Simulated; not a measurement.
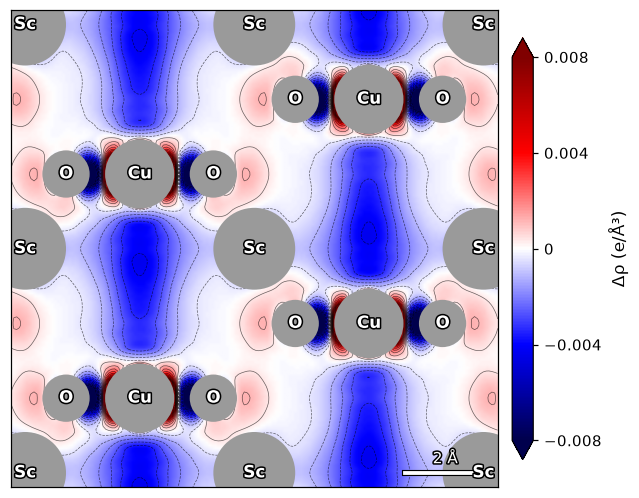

ScCuO₂: difference of two self-consistent densities at the same geometry, ρ(PBE+U) − ρ(PBE), on the (110) plane of the conventional cell. Grey discs cover the cores, where the PAW densities can't be compared. Cores are masked to 1.0 Å (Sc), 0.9 Å (Cu) and 0.6 Å (O).

Space group P6_3/mmc; spin-polarised. Effective Hubbard U: 4.0 eV on Cu d.

Both runs: unnamed code, scalar-relativistic, plane waves and PAW, same cutoff, k-points and PAW files (made with PBE).

Question: What differs between the two levels of theory?

Answer: Against PBE, and outside the masked cores, the largest gain lies at the edge of the masked core of Cu, and the largest loss, 0.011 e/Å³, lies 0.7 Å from an oxygen nucleus and 1.1 Å from a copper one.
- Bader charges are Sc +2.03, Cu +0.55 and O −1.29 e with PBE and Sc +2.03, Cu +0.53 and O −1.28 e with PBE+U.
- At this volume the pressure is 3 GPa with PBE and 4 GPa with PBE+U.
- The gap on the mesh is 2.41 eV with PBE and 3.03 eV with PBE+U.

Of two timed runs behind this (inputs of 8 atoms), the shorter took 75 s of wall time and the longer 92 s, on 2 threads of Arm Neoverse N1. Launch command: `dft run input.yaml --threads 2 --pin off --max-ram 4096MiB --backend cpu --events-out ev --progress --plain --runs-dir out`. The hosts were shared, and the program was a development build.
